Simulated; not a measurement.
**TiH2: 5 runs along one coordinate**

System: TiH2 (I4/mmm, 3 atoms in the cell).
Method: DFT PBEsol, scalar-relativistic, plane waves, PAW, no spin polarisation.

The 5 runs differ only in the geometry, by a strain of the cell at fixed fractional positions. Against run 3, the strain is εxx = η and εyy = η. The structure derives from an entry of the Crystallography Open Database.

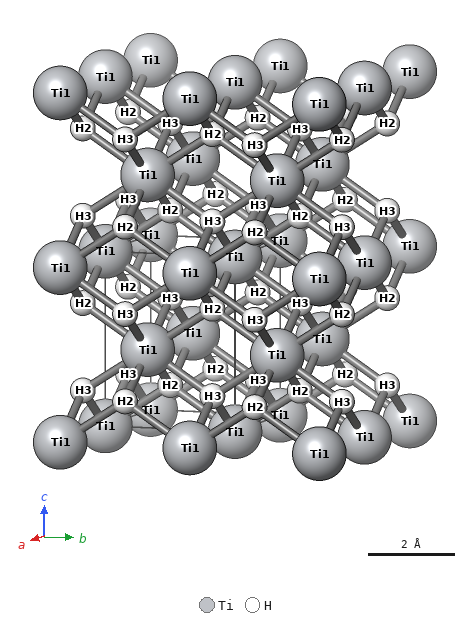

Figure 1. The structure of run 3 (ball-and-stick view of the cell 2 times as large as that of the calculation, set on its symmetry axes, repeated 2 × 2 × 2, seen slightly off an axis; atoms are numbered from 1 in the order of the input). An atom can appear more than once, as a periodic image.

**Input of run 3**
```yaml
crystal:
  lattice:
    - [-1.5965, 1.5965, 2.04816]
    - [1.5965, -1.5965, 2.04816]
    - [1.5965, 1.5965, -2.04816]
  atoms:
    - { symbol: Ti, position: [0.0, 0.0, 0.0] }
    - { symbol: H, position: [0.75, 0.25, 0.5] }
    - { symbol: H, position: [0.25, 0.75, 0.5] }
basis:
  ecutwfc: 420
kpoints:
  mp_grid: { grid: [20, 20, 20] }
hamiltonian:
  xc: pbesol
scf:
  occupations: { method: gaussian, width: 0.15 }
output:
  forces: true
  stress: true
  eigenvalues: true
```

Command:
```bash
dft run input.yaml --threads 1 --pin off --max-ram 2560MiB --backend cpu --events-out ev --progress --plain --runs-dir out
```

Run 2 differs from it as follows:
```diff
-    - [-1.5965, 1.5965, 2.04816]
-    - [1.5965, -1.5965, 2.04816]
-    - [1.5965, 1.5965, -2.04816]
+    - [-1.53264, 1.53264, 2.04816]
+    - [1.53264, -1.53264, 2.04816]
+    - [1.53264, 1.53264, -2.04816]
```

**Results, with one run withheld**

| run | strain parameter η (%) | free energy per atom, from the lowest run given (meV) | pressure (GPa) |
| --- | --- | --- | --- |
| 1 | −8.0000 | 107.40 | 36.04 |
| 2 | −4.0000 | ? | ? |
| 3 | 0.0000 | 0.00 | −0.19 |
| 4 | 4.0000 | 25.10 | −10.83 |
| 5 | 8.0000 | 89.62 | −18.16 |

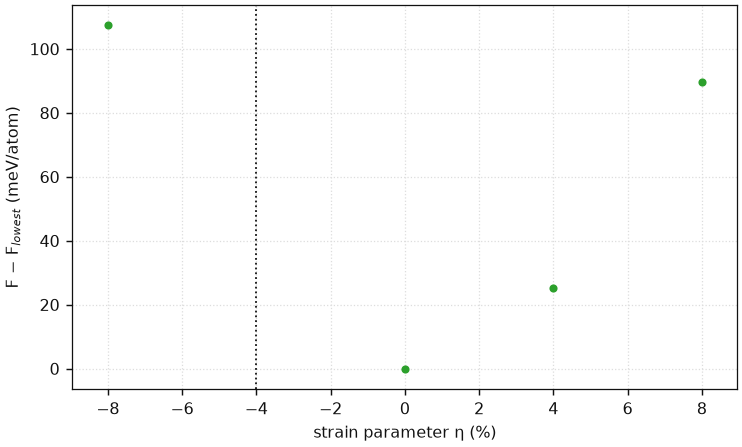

Figure 2. Free energy per atom of the runs given; the dotted line marks run 2.

Fit the runs given and predict run 2.

A quadratic polynomial in the coordinate, fitted to the 4 runs given, misses them by at most 2.86 meV per atom. With x = η − 1.0000, it reads F = 2.6353 + 2.0007 x + 1.5113 x² (meV per atom). At run 2 it gives 30.41 meV per atom, and the run itself gives 24.06. The fit has its minimum at η = 0.3381 %. The fit misses that run by 6.35 meV per atom.

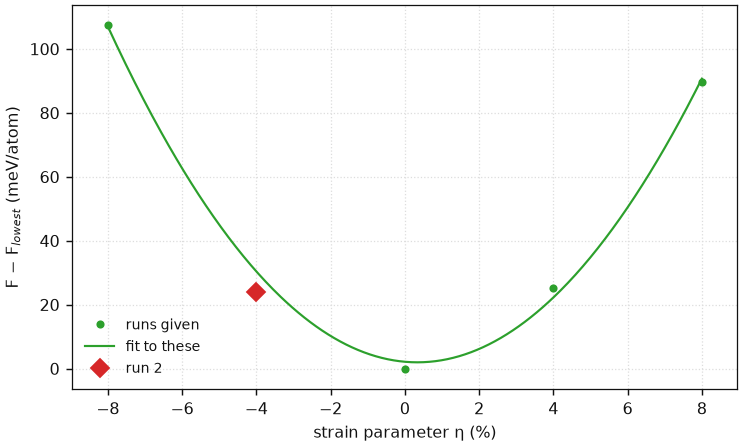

Figure 3. The fit and the withheld run.

**Output, shortened to warnings, some set-up lines, iterations and results (run 2)**
```
Basis set: ecut = 420 eV, 371 PW (Γ), exchange–correlation on 40×40×40 points (8 copies of the dense FFT grid, shifted against one another)
Symmetry: 16 space group operations
k-points: 641 of 8000
Initial density: superposition of atomic densities (neutral atoms: chi_scale 0, normalization atom), corrected by the library's trained network
[...]
SCF iter   1: F=—  HF=-2506.850921 eV  |F-HF|=—  |Δ(HF+E_count)|=         —  Δρ=1.10e-2  dr2=1.31e-2  ethr=1.77e-3  ⟨swp⟩=4.2  Hψ=36561  notcnv=0
SCF iter   2: F=—  HF=-2506.847607 eV  |F-HF|=—  |Δ(HF+E_count)|=   3.31e-3  Δρ=6.06e-3  dr2=4.33e-3  ethr=9.36e-5  ⟨swp⟩=1.0  Hψ=12179  notcnv=0
SCF iter   3: F=—  HF=-2506.846273 eV  |F-HF|=—  |Δ(HF+E_count)|=   1.33e-3  Δρ=1.36e-3  dr2=3.21e-4  ethr=3.09e-5  ⟨swp⟩=2.0  Hψ=8198  notcnv=0
SCF iter   4: F=—  HF=-2506.846169 eV  |F-HF|=—  |Δ(HF+E_count)|=   1.04e-4  Δρ=3.67e-4  dr2=1.95e-5  ethr=2.29e-6  ⟨swp⟩=2.1  Hψ=10782  notcnv=0
SCF iter   5: F=—  HF=-2506.846183 eV  |F-HF|=—  |Δ(HF+E_count)|=   1.40e-5  Δρ=7.98e-5  dr2=8.34e-7  ethr=1.39e-7  ⟨swp⟩=2.5  Hψ=10902  notcnv=0
SCF iter   6: F=-2506.846183 eV  HF=-2506.846183 eV  |F-HF|=5.39e-9  |Δ(HF+E_count)|=   1.78e-8  Δρ=9.84e-6  dr2=1.30e-8  ethr=7.14e-10  ⟨swp⟩=5.5  Hψ=32497  notcnv=0
SCF 1 converged in 6 iterations: F = -2506.846183 eV  dr2 = 1.30e-8
SCF converged after 6 iterations
Free energy (F): -2506.846183 eV
Harris-Foulkes:  -2506.846183 eV  (|F-HF|=5.39e-9)
Internal energy: -2506.832297 eV  (E = F + TS)
E sigma→0 (E₀):  -2506.839240 eV
Entropy (-TS):   -0.013886 eV (-4.629 meV/atom)
Fermi energy:    13.607167 eV
--- Per-component energies (eV) ---
  E_band       = -149.563281
  E_kinetic    = 306.746229
  E_local      = -816.948768  (includes V_loc(G=0)·N_el)
  E_nonlocal   = 11.668372
  E_hartree    = 335.196141
  E_xc         = -117.798214
  E_vxc        = -149.139438  (∫ρ·V_xc dr)
  E_paw        = -1023.870241  (= ΣΔE_a)
  E_vpaw       = -172.275701  (= ΣTr[D̂ρ^β])
  E_aug_tail   = -0.002599  (compensation charges beyond the density's cutoff)
  E_ewald      = -1201.962602
  E_core_change = 0.139384  (= ΣΔE_core)
  E_smearing   = -0.013886  (= −TS)
  E_closure    = -0.000000  (closes the sum)
  Σ components = -2506.846183   (vs F -2506.846183, Δ=0.00e0)
--- Forces (eV/Å), atoms counted from 1 ---
  atom   1  Ti    -0.00000000     0.00000000     0.00000000
  atom   2  H      0.00000000    -0.00000000     0.00000000
  atom   3  H     -0.00000000    -0.00000000     0.00000000
  max |Σ_I F_I| component: 6.51e-19 eV/Å
--- Stress (GPa, compression-positive) ---
       15.592261       0.000000       0.000000
        0.000000      15.592261       0.000000
        0.000000       0.000000      13.644460
  P = ⅓ Tr σ = 14.9430 GPa (149.430 kbar)
```

Run times: 5 timed runs behind this (PBEsol single point; inputs of 3 atoms) needed 7.3 to 10 s of wall time each (median 8.7 s), on one thread of Arm Neoverse V1. The hosts were shared, so the times are rough. The program was a development build.
